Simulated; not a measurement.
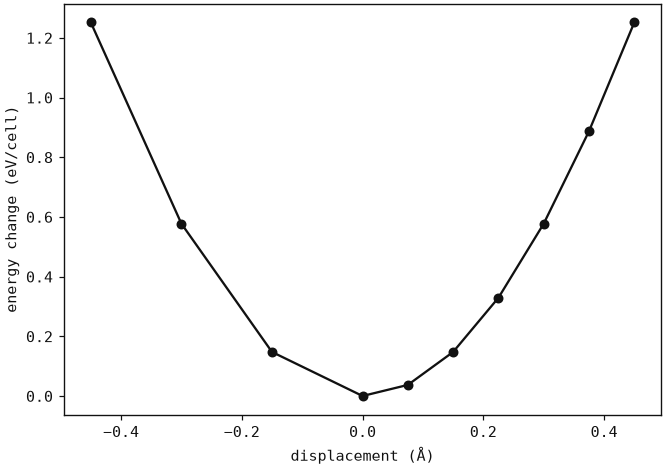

The plot gives the computed energy change against displacement.

Calculation: one atom of a crystal moved along a line, all else fixed, by plane-wave density functional theory with PAW datasets, free energies less that of the undisturbed cell, pressure positive in compression; scalar-relativistic. Level: r2SCAN, no spin polarisation.

> For which of these solids was it computed?
A. Si₇Ge, P-43m (No. 215), 20.4 Å³/atom, direction [0.0, 0.0, 1.0], moved atom 8
B. Ta₄C₃, Pm-3m (No. 221), 12.4 Å³/atom, direction [-1.0, 0.0, 0.0], moved atom 4
C. C, P6_3/mmc (No. 194), 5.6 Å³/atom, direction [-0.5, -0.86603, 0.0], moved atom 1

A, Si₇Ge: energy change from 0.00 eV/cell to 1.25 eV/cell. The others give: Ta₄C₃, energy change from 0.00 eV/cell to 5.06 eV/cell; C, energy change from 0.00 eV/cell to 1.73 eV/cell.

For Ta₄C₃, limits of the calculation: atoms far too close at some points of the scan.

Time and hardware: 23 of the runs behind this (r2SCAN single point; inputs of 7 to 8 atoms) needed 3 to 35 s of wall time each (median 26 s), on 2 threads of Arm Neoverse V2 or virtual AMD Turin (Zen 5). The hosts were shared with other jobs. The program was a development build.
